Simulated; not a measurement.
## NaCoO$_{2}$: single-point calculation

The run: single-point calculation of NaCoO$_{2}$ (P6₃/mmc, 8 atoms in the cell). Method and program: DFT, PBE, plane waves, PAW, no spin polarisation.

The structure derives from a Materials Project entry. The geometry comes from this level: r2SCAN (a point of a series of volumes). It belongs to a series of runs on one base structure; here: volume -8%. Figures and captions count atoms from 1; the log counts them from 0 in places.

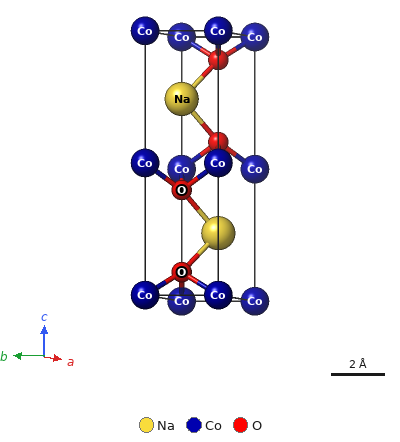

**Figure 1.** The structure (ball-and-stick view of the cell of the calculation, seen at an oblique angle). An atom can appear more than once, as a periodic image. Near neighbours in the periodic cell (some may lie outside the picture): Na has 6 O at 2.26 Å; Co has 6 O at 1.88 Å; O has 3 Co at 1.88 Å and 3 Na at 2.26 Å.

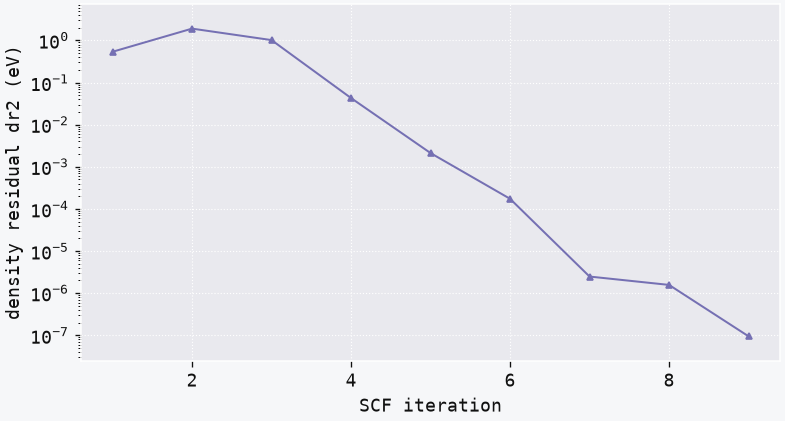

**Figure 2.** Convergence of the self-consistent field: density residual dr2 against the SCF iteration. The residual comes down, with one marked jump up, by a factor of about 4, at step 2.

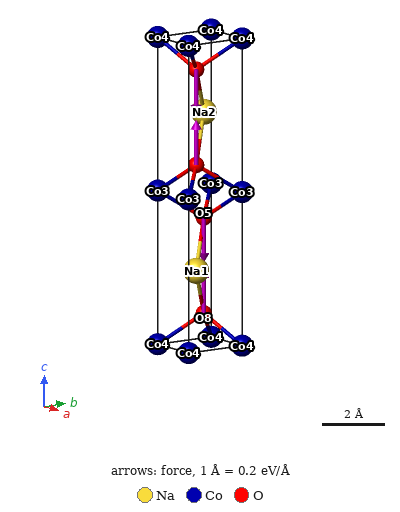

**Figure 3.** Forces on the atoms as pink arrows (ball-and-stick view of the cell of the calculation, seen slightly off an axis; atoms are numbered from 1 in the order of the input). The largest act on all 4 O atoms (0.30 eV/Å). The geometry is not a stationary point of this energy.

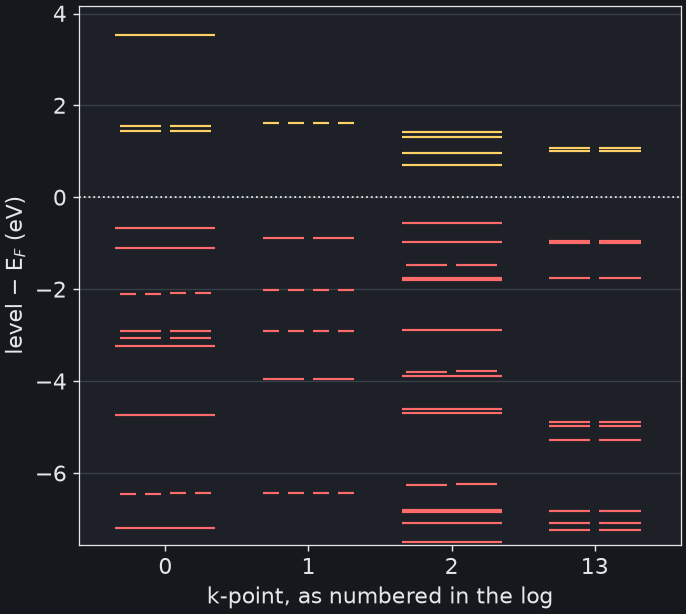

**Figure 4.** Kohn–Sham levels near the Fermi level (dotted) at the few k-points that the log prints; levels within 0.02 eV of each other stand side by side. Among these points the highest filled and lowest empty levels are 1.27 eV apart; the gap on the full mesh, 1.12 eV, has an edge at a point that isn't printed.

The input that produced these results follows, with the program's output.

Input file:
```yaml
crystal:
  lattice:
    - [2.7973462223, 0.0, 0.0]
    - [-1.3986731112, 2.4225728917, 0.0]
    - [0.0, 0.0, 10.1308548561]
  atoms:
    - { symbol: Na, position: [0.6666666667, 0.3333333333, 0.25] }
    - { symbol: Na, position: [0.3333333333, 0.6666666667, 0.75] }
    - { symbol: Co, position: [0.0, 0.0, 0.5] }
    - { symbol: Co, position: [0.0, 0.0, 0.0] }
    - { symbol: O, position: [0.3333333333, 0.6666666667, 0.4053800868] }
    - { symbol: O, position: [0.6666666667, 0.3333333333, 0.5946199132] }
    - { symbol: O, position: [0.6666666667, 0.3333333333, 0.9053800868] }
    - { symbol: O, position: [0.3333333333, 0.6666666667, 0.0946199132] }
kpoints:
  mp_grid: { grid: [6, 6, 2] }
hamiltonian:
  xc: pbe
scf:
  occupations: { method: fermi_dirac, width: 0.02 }
  n_extra_bands: 6
output:
  forces: true
  stress: true
  eigenvalues: true
basis:
  ecutwfc: 260
```

Command:
```bash
dft run input.yaml --threads 2 --pin off --max-ram 3686MiB --backend cpu --events-out ev --progress --plain --runs-dir out
```

The program's output:
```
Warning: basis.ecutwfc = 260 eV is below the records' recommended 420 eV, and the density's cutoff is lower with it unless basis.ecutrho_ratio is high enough to keep the records' density cutoff: compare with a run at a higher cutoff
scf.n_extra_bands = 6 over 38 filled bands (N_el = 76.0): the run solves 44 bands
Engine: dft, aarch64-unknown-linux-gnu
Pseudopotentials: kind: paw
Pseudopotential: Na, paw, valence charge 9, recommended cutoff 420 eV (normal), Na.paw
Pseudopotential: Co, paw, valence charge 17, recommended cutoff 420 eV (normal), Co.paw
Pseudopotential: O, paw, valence charge 6, recommended cutoff 420 eV (normal), O.paw
Functional definition: PBE
  parameter kappa = 0.804
  parameter beta = 0.06672455060314922
  exchange = pbe_x(kappa = kappa, mu = beta*pi^2/3)
  correlation = pbe_c(beta = beta)
Crystal: 8 atoms, lattice volume = 68.655 Å³
Basis set: ecut = 260 eV, 675 PW (Γ), exchange–correlation on 30×30×108 points (8 copies of the dense FFT grid, shifted against one another)
Bands: 44, of which v1, the nominal top of the filled ones, is band 38 counted from 1 (37 counted from 0)
Symmetry: 24 space group operations
Space group: P63/mmc (ITA 194), of the structure as read, at distance tolerance 4.1e-5 Å
k-points: 14 of 72
Non-local potential: Na, projectors of the file, l = 0: 3, l = 1: 2, l = 2: 1
Non-local potential: Co, projectors of the file, l = 0: 3, l = 1: 2, l = 2: 3, l = 3: 1
Non-local potential: O, projectors of the file, l = 0: 2, l = 1: 2, l = 2: 1
PAW form: soft (Blöchl's): semilocal exchange-correlation on the pseudo side does not see the compensation charge
PAW one-centre angular grid: Na, 110 points (default); XC on 64 Gauss nodes
PAW one-centre angular grid: Co, 590 points (default); XC on 64 Gauss nodes
PAW one-centre angular grid: O, 110 points (default); XC on 64 Gauss nodes
Initial density: superposition of atomic densities (neutral atoms: chi_scale 0, normalization atom), corrected by the library's trained network
Initial wavefunctions: pseudopotential atomic-orbital guess
Functional: x = pbe(κ = 0.804, μ = 0.2195149727645171), c = pbe(β = 0.06672455060314922)
SCF iter   1: F=—  HF=-15483.833477 eV  |F-HF|=—  |Δ(HF+E_count)|=         —  Δρ=5.49e-2  dr2=5.39e-1  ethr=1.77e-3  ⟨swp⟩=6.6  Hψ=2074  notcnv=0
preconditioner: auto → Resta (q_TF=auto, 2.775 Å⁻¹)  ε∞=7.0  [insulator: Δε(μ)=1.165 eV  Ē_g=13.745 eV  σ=0.020 eV  W_gap=1.00  n_scr=26 (ndim 8)  ℏωp=33.5 eV  f_vac=0.055  D(μ)=0.00/eV (n_scr^D=0)  ε∞_Penn≈7.0]
SCF iter   2: F=—  HF=-15483.512912 eV  |F-HF|=—  |Δ(HF+E_count)|=   3.21e-1  Δρ=6.17e-2  dr2=1.91e0  ethr=7.09e-4  ⟨swp⟩=2.0  Hψ=1316  notcnv=0  defer=28
SCF iter   3: F=—  HF=-15483.579136 eV  |F-HF|=—  |Δ(HF+E_count)|=   6.62e-2  Δρ=4.95e-2  dr2=1.02e0  ethr=7.09e-4  ⟨swp⟩=2.1  Hψ=1166  notcnv=0  defer=28
SCF iter   4: F=—  HF=-15483.390409 eV  |F-HF|=—  |Δ(HF+E_count)|=   1.89e-1  Δρ=9.06e-3  dr2=4.29e-2  ethr=7.09e-4  ⟨swp⟩=2.9  Hψ=1268  notcnv=0  defer=28
SCF iter   5: F=—  HF=-15483.381229 eV  |F-HF|=—  |Δ(HF+E_count)|=   9.18e-3  Δρ=2.67e-3  dr2=2.12e-3  ethr=5.64e-5  ⟨swp⟩=2.0  Hψ=746  notcnv=0  defer=28
SCF iter   6: F=—  HF=-15483.381320 eV  |F-HF|=—  |Δ(HF+E_count)|=   9.11e-5  Δρ=7.01e-4  dr2=1.74e-4  ethr=2.79e-6  ⟨swp⟩=2.0  Hψ=890  notcnv=0  defer=28
SCF iter   7: F=—  HF=-15483.381303 eV  |F-HF|=—  |Δ(HF+E_count)|=   1.67e-5  Δρ=7.07e-5  dr2=2.48e-6  ethr=2.29e-7  ⟨swp⟩=2.3  Hψ=768  notcnv=0  defer=28
SCF iter   8: F=—  HF=-15483.382065 eV  |F-HF|=—  |Δ(HF+E_count)|=   7.61e-4  Δρ=6.08e-5  dr2=1.57e-6  ethr=3.27e-9  ⟨swp⟩=2.0  Hψ=1008  notcnv=0  defer=28
SCF iter   9: F=-15483.382065 eV  HF=-15483.382065 eV  |F-HF|=5.58e-8  |Δ(HF+E_count)|=   4.06e-8  Δρ=1.45e-5  dr2=9.45e-8  ethr=1.32e-10  ⟨swp⟩=7.1  Hψ=2498  notcnv=0
SCF 1 converged in 9 iterations: F = -15483.382065 eV  dr2 = 9.45e-8
  greatest PAW one-centre occupation: 1.015 electrons in one spin orbital (limit 2), on the Na atom at site 1 (counted from 0), in its partial waves of l = 1
SCF converged after 9 iterations
Free energy (F): -15483.382065 eV
Harris-Foulkes:  -15483.382065 eV  (|F-HF|=5.58e-8)
Internal energy: -15483.382065 eV  (E = F + TS)
E sigma→0 (E₀):  -15483.382065 eV
Fermi energy:    13.021253 eV
--- Per-component energies (eV) ---
  E_band       = -922.513580
  E_kinetic    = 1899.305372
  E_local      = -10609.523962  (includes V_loc(G=0)·N_el)
  E_nonlocal   = 1370.387288
  E_hartree    = 4310.252052
  E_xc         = -702.345498
  E_vxc        = -902.211363  (∫ρ·V_xc dr)
  E_paw        = -4234.548155  (= ΣΔE_a)
  E_vpaw       = -1301.029081  (= ΣTr[D̂ρ^β])
  E_aug_tail   = 0.024837  (compensation charges beyond the density's cutoff)
  E_ewald      = -7516.933998
  E_smearing   = -0.000000  (= −TS)
  E_closure    = 0.000000  (closes the sum)
  Σ components = -15483.382065   (vs F -15483.382065, Δ=0.00e0)
--- Forces (eV/Å), atoms counted from 1 ---
  atom   1  Na     0.00000000     0.00000000     0.00000000
  atom   2  Na     0.00000000    -0.00000000     0.00000000
  atom   3  Co     0.00000000    -0.00000000     0.00000000
  atom   4  Co     0.00000000     0.00000000    -0.00000000
  atom   5  O     -0.00000000    -0.00000000    -0.29707229
  atom   6  O      0.00000000     0.00000000     0.29707229
  atom   7  O      0.00000000     0.00000000    -0.29707229
  atom   8  O     -0.00000000    -0.00000000     0.29707229
  max |Σ_I F_I| component: 1.58e-30 eV/Å
--- Stress (GPa, compression-positive) ---
       22.830121       0.000000       0.000000
        0.000000      22.830121       0.000000
        0.000000       0.000000      17.530926
  P = ⅓ Tr σ = 21.0637 GPa (210.637 kbar)
--- Band table (eV; the first three rows and the last of 14) ---
  k-point 0: bands = ["-83.1451", "-83.1380", "-46.5857", "-46.5857", "-46.5843", "-46.5843", "-46.4630", "-46.4485", "-39.3743", "-39.3739", "-11.4904", "-11.4033", "-11.1401", "-11.1401", "-11.1314", "-11.1314", "-8.4407", "-8.0560", "-6.6283", "-6.2482", "5.0665", "5.8384", "6.5788", "6.5788", "6.5909", "6.5909", "8.2796", "9.7893", "9.9527", "9.9527", "10.1129", "10.1129", "10.9239", "10.9239", "10.9409", "10.9409", "11.9238", "12.3518", "14.4687", "14.4687", "14.5708", "14.5708", "16.5480", "18.1244"]
  k-point 1: bands = ["-83.0740", "-83.0740", "-46.5626", "-46.5626", "-46.5626", "-46.5626", "-46.4341", "-46.4341", "-39.3724", "-39.3724", "-11.4388", "-11.4388", "-11.1226", "-11.1226", "-11.1226", "-11.1226", "-8.2564", "-8.2564", "-6.4206", "-6.4206", "5.4488", "5.4488", "6.6015", "6.6015", "6.6015", "6.6015", "9.0713", "9.0713", "10.1051", "10.1051", "10.1051", "10.1051", "11.0118", "11.0118", "11.0118", "11.0118", "12.1439", "12.1439", "14.6455", "14.6455", "14.6455", "14.6455", "17.2461", "17.2461"]
  k-point 2: bands = ["-83.1367", "-83.1012", "-46.6010", "-46.5954", "-46.5876", "-46.5828", "-46.4630", "-46.4279", "-39.3609", "-39.3598", "-11.4115", "-11.3457", "-11.2571", "-11.2544", "-11.1606", "-11.1529", "-8.0649", "-7.8001", "-6.5437", "-6.2738", "5.5174", "5.9377", "6.1751", "6.2208", "6.7662", "6.7779", "8.3261", "8.4086", "9.1375", "9.2269", "9.2373", "10.1421", "11.2323", "11.2685", "11.5523", "11.5592", "12.0623", "12.4630", "13.7281", "13.9806", "14.3436", "14.4466", "17.5668", "18.6305"]
  k-point 13: bands = ["-83.0547", "-83.0547", "-46.6027", "-46.6027", "-46.6011", "-46.6011", "-46.4289", "-46.4289", "-39.3122", "-39.3122", "-11.4670", "-11.4670", "-11.3866", "-11.3866", "-11.1699", "-11.1699", "-6.5052", "-6.5052", "-6.4601", "-6.4601", "5.7919", "5.7919", "5.9386", "5.9386", "6.2059", "6.2059", "7.7469", "7.7469", "8.0542", "8.0542", "8.1353", "8.1353", "11.2791", "11.2791", "12.0267", "12.0267", "12.0774", "12.0774", "14.0257", "14.0257", "14.0969", "14.0969", "20.4449", "20.4449"]
```

Results in brief:

```tsv
quantity	value
outcome	converged
space group (tolerance 0.01 Å)	P6₃/mmc (194)
electrons treated	76
free energy	−15483.3821 eV
Fermi energy	13.021 eV
gap on the k-point mesh	1.12 eV
pressure	21.06 GPa
largest force (length of the vector)	0.297 eV/Å
hardware	2 threads of Arm Neoverse V2, 24 GiB of memory available, shared host
wall time	0.87 s (CPU time 1.6 s)
peak memory	0.29 GiB
```

Warnings of the run: the cutoff is below the recommended one.
